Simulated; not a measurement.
System: Cs.

Input file:

```
crystal:
  lattice:
    - [5.447138243, 0.0, 0.0]
    - [-2.7235691215, 4.7173600964, 0.0]
    - [0.0, 0.0, 17.8092082781]
  atoms:
    - { symbol: Cs, position: [0.0, 0.0, 0.0] }
    - { symbol: Cs, position: [0.3333333333, 0.6666666667, 0.25] }
    - { symbol: Cs, position: [0.0, 0.0, 0.5] }
    - { symbol: Cs, position: [0.6666666667, 0.3333333333, 0.75] }
basis:
  ecutwfc: 420
kpoints:
  mp_grid: { grid: [12, 12, 4] }
hamiltonian:
  xc: pbesol
scf:
  occupations: { method: gaussian, width: 0.1 }
output:
  forces: true
  stress: true
  eigenvalues: true
  write_density: true
  write_potential: true
  elf: true
  volumetric_format: npy
```

Run with:

```sh
dft run input.yaml --threads 1 --pin off --max-ram 2560MiB --backend cpu --events-out ev --progress --plain --runs-dir out
```

Below, planes, directions and counts refer to the conventional cell (a = 5.45 Å, b = 5.45 Å, c = 17.81 Å, α = 90.00°, β = 90.00°, γ = 120.00°).

Space group P6₃/mmc; a structure from a database of computed crystals, not necessarily the ambient phase; changed on purpose from its base cell (equal strain along all axes, cell held, atoms relaxed: +1.5 %).

Theory: DFT PBEsol, scalar-relativistic, plane waves, PAW.

What can the converged valence pseudo-density and electron localisation function tell about the bonding?

Answer. Cs–Cs (5.45 Å): ρ at the midpoint is about 0.01 e/Å³; the ELF is about 0.15 at the midpoint: no localised pair shows between them.

Does the calculation give a band gap?

Answer. It has no gap at the Fermi level in this calculation.

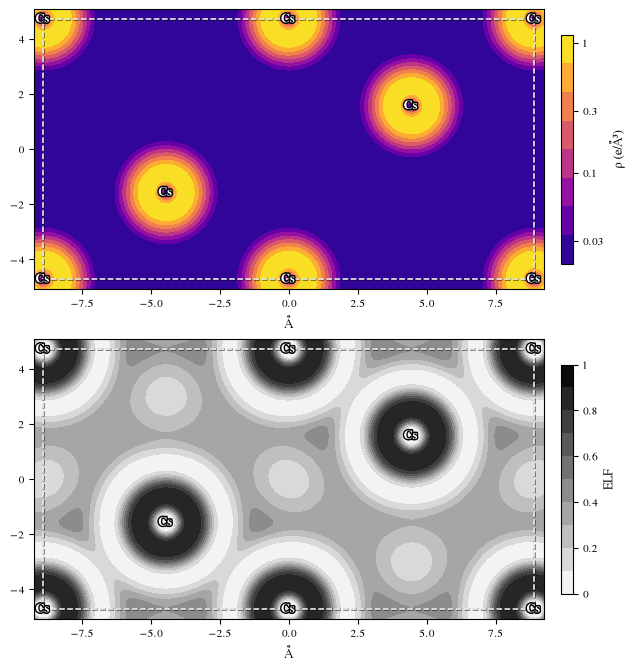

Computed valence pseudo-density and electron localisation function on the (110) plane of the conventional cell, in this order. 

Time and hardware: the PBEsol single point behind this (4 atoms in its input) needed 46 s on one thread of Arm Neoverse V1, with a peak memory of 0.79 GiB. The host was shared, and the program was a development build.
